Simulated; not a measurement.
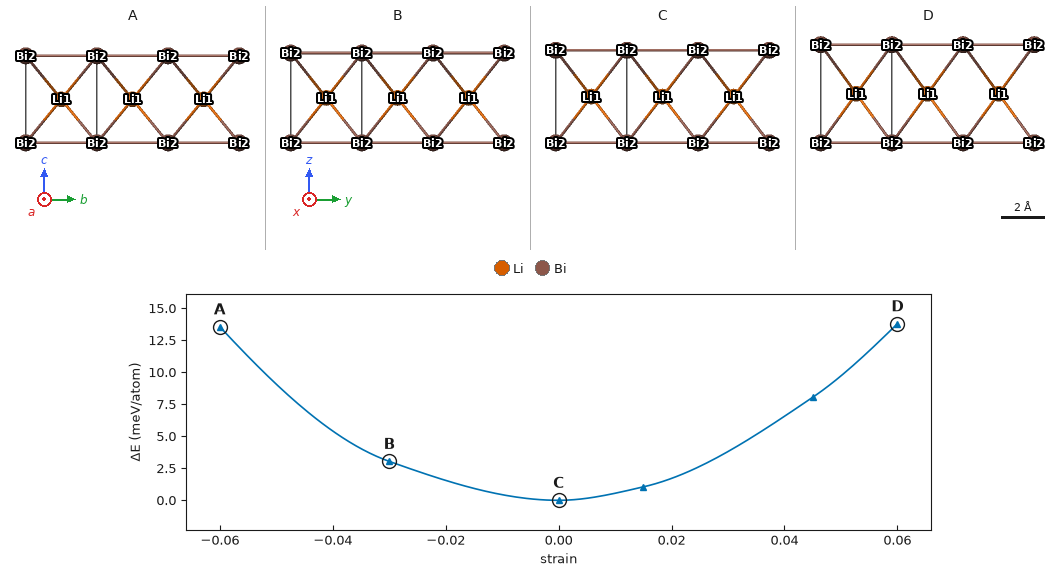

A scan of crystalline LiBi (P4/mmm): the cell is strained along z alone, with the atoms kept at their fractional coordinates. x, y and z are the Cartesian axes of the input. The lettered frames are marked on the plot. The picture is a ball-and-stick view of the cell of the calculation, repeated 3 × 3 × 1 with one cell outlined, seen along the a axis.

All numbers below come from an electronic-structure code, DFT r2SCAN, scalar-relativistic, plane waves, PAW. (plane-wave cutoff 500 eV; k-point mesh 14 × 14 × 12; occupations gaussian; smearing width 0.15 eV; no spin polarisation). Energies (free energies at the smearing named) are counted from the cell as listed in its source, which wasn't relaxed.

Question: Describe the profile.

Answer: The lowest computed point lies at the strain 0.00 (0.0 meV/atom). At the ends of the scan the energy is 13.6 meV/atom (−0.06) and 13.8 meV/atom (0.06). The distortion keeps the space group P4/mmm. At the strain −0.06 the cell of the drawing goes c 4.320 → 4.061 Å.

Timing: 6 of the runs behind this (r2SCAN single point; inputs of 2 atoms) took 20 to 23 s of wall time each (median 21 s), on one thread (processor not recorded). The program was a development build.
